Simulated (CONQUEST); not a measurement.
## A series of single points on PbO2

System: PbO2 (Fm-3m, 6 atoms in the cell).
Method: Kohn-Sham DFT of a periodic cell, revPBE, PseudoDojo NC PBE, no spin polarisation (CONQUEST 1.3).

The 7 runs differ only in the geometry, by an even scaling of the cell at fixed fractional positions. The structure derives from a Materials Project entry.

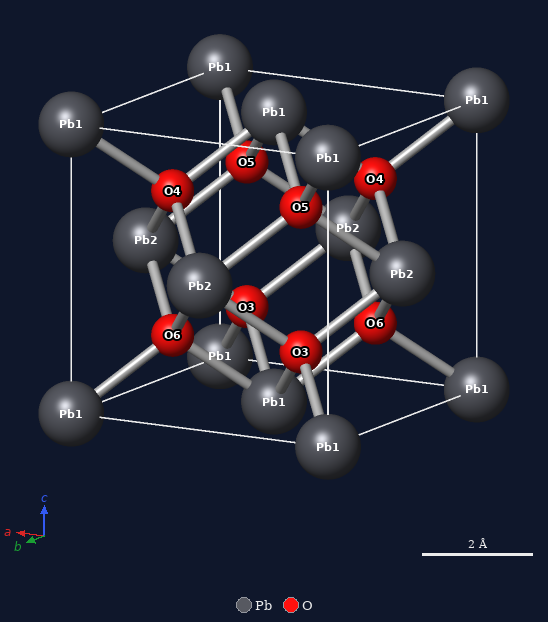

Figure 1. The structure of run 4 (ball-and-stick view of the cell 2 times as large as that of the calculation, set on its symmetry axes, seen at an oblique angle; atoms are numbered from 1 in the order of the input).

## Input of run 4
```
IO.Title PbO2
IO.Coordinates coords.dat
IO.FractionalAtomicCoords T
IO.Iprint 2
IO.Iprint_init 1
General.NumberOfSpecies 2
General.PseudopotentialType hamann
General.FunctionalType 102
General.DifferentFunctional T
AtomMove.TypeOfRun static
AtomMove.FullStress T
Grid.PointsAlongX 40
Grid.PointsAlongY 40
Grid.PointsAlongZ 60
DM.SolutionMethod diagon
Diag.MPMesh T
Diag.GammaCentred T
Diag.MPMeshX 5
Diag.MPMeshY 5
Diag.MPMeshZ 3
Diag.kT 0.00099223
minE.SCTolerance 1e-6
SC.MaxIters 100
IO.AtomChargeOutput T
%block ChemicalSpeciesLabel
1 207.200 Pb
2 16.000 O
%endblock
```

Command:
```bash
Conquest
```

Lattice vectors (Å) and fractional positions of run 4:
```
   3.821194    0.000000    0.000000
   0.000000    3.821194    0.000000
   0.000000    0.000000    5.403984
Pb  0.000000  0.000000  0.000000
Pb  0.500000  0.500000  0.500000
O   0.000000  0.500000  0.250000
O   0.500000  0.000000  0.750000
O   0.000000  0.500000  0.750000
O   0.500000  0.000000  0.250000
```

Run 6 has the same physical settings and fractional positions; its lattice vectors (Å) are:
```
   3.871478    0.000000    0.000000
   0.000000    3.871478    0.000000
   0.000000    0.000000    5.475097
```

## Results, with one run withheld

| run | volume per atom (Å³) | free energy per atom, from the lowest run given (meV) | pressure (GPa) |
| --- | --- | --- | --- |
| 1 | 12.362 | 73.64 | 18.09 |
| 2 | 12.625 | 47.79 | 13.21 |
| 3 | 12.888 | 28.81 | 9.88 |
| 4 | 13.151 | 15.05 | 7.29 |
| 5 | 13.414 | 5.38 | 4.68 |
| 6 | 13.677 | ? | ? |
| 7 | 13.940 | 0.00 | −0.28 |

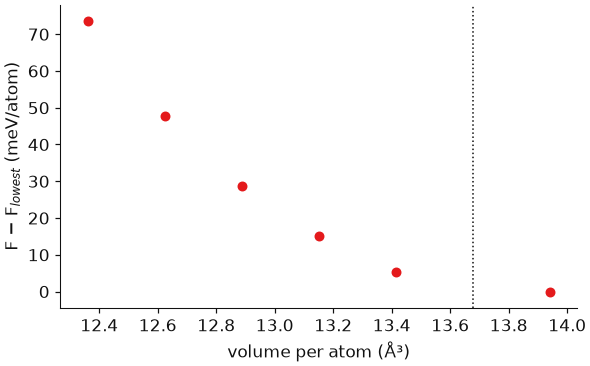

Figure 2. Free energy per atom of the runs given; the dotted line marks run 6.

Fit the runs given and predict run 6.

A cubic polynomial in V^(−2/3) (the Birch–Murnaghan form), fitted to the 6 runs given, misses them by at most 0.30 meV per atom. With x = V^(−2/3) − 0.18044 Å⁻², it reads F = 19.671 + 5521.5 x + 3.9231e+05 x² + 1.0789e+06 x³ (meV per atom). At run 6 it gives 0.88 meV per atom, and the run itself gives 0.55. The slope of the fit gives a pressure −dF/dV of 1.69 GPa there, and the run prints 1.11 GPa. The two needn't agree exactly: the fit is approximate, and the printed stress carries an error of its own. The fit has its minimum at 13.875 Å³ per atom, where V d²F/dV² gives 114 GPa: the bulk modulus at this level, since symmetry fixes the shape and the positions.

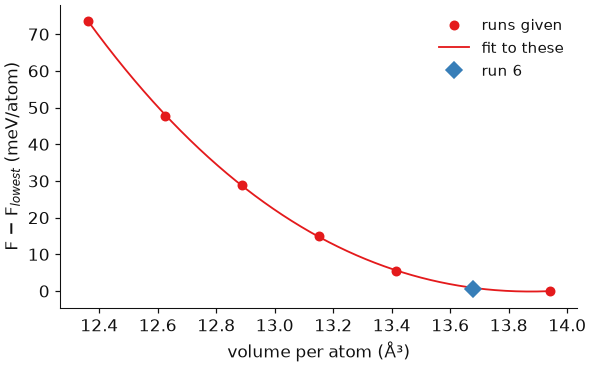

Figure 3. The fit and the withheld run.

## Some lines of the output (run 6)
```
[...]
          DFT Total Energy                 :      -206.676405109489849 Ha
          Free Energy (E-TS)               :      -206.778962982283133 Ha
          DFT Total Energy                 :      -206.777738399074508 Ha
          Free Energy (E-TS)               :      -206.778563329229286 Ha
          DFT Total Energy                 :      -206.778452853583872 Ha
          Free Energy (E-TS)               :      -206.778544555284498 Ha
          DFT Total Energy                 :      -206.778461361541360 Ha
          Free Energy (E-TS)               :      -206.778546985107198 Ha
          DFT Total Energy                 :      -206.778462415919932 Ha
          Free Energy (E-TS)               :      -206.778546243316498 Ha
          DFT Total Energy                 :      -206.778461674470975 Ha
      | Free Energy as E-TS      =      -206.778546243316498 Ha
      |* DFT total energy        =      -206.778461674470975 Ha
    force: Average pressure:      1.11365116 GPa
```

Notes: Also noted for this run: read_and_write: Functional in input file differs to pseudopotential but proceeding: 102 101. Points of doubt noted for this run: potential of other functional. Spin–orbit coupling is left out, which matters for Pb. With a small basis of atomic orbitals these values can differ much from converged plane-wave results.

Timing: 7 timed runs behind this (revPBE equation of state) needed 50 to 60 s of wall time each (median 53 s), on one thread of Intel Xeon Platinum 8488C (Sapphire Rapids). The hosts were shared, so the times are rough.
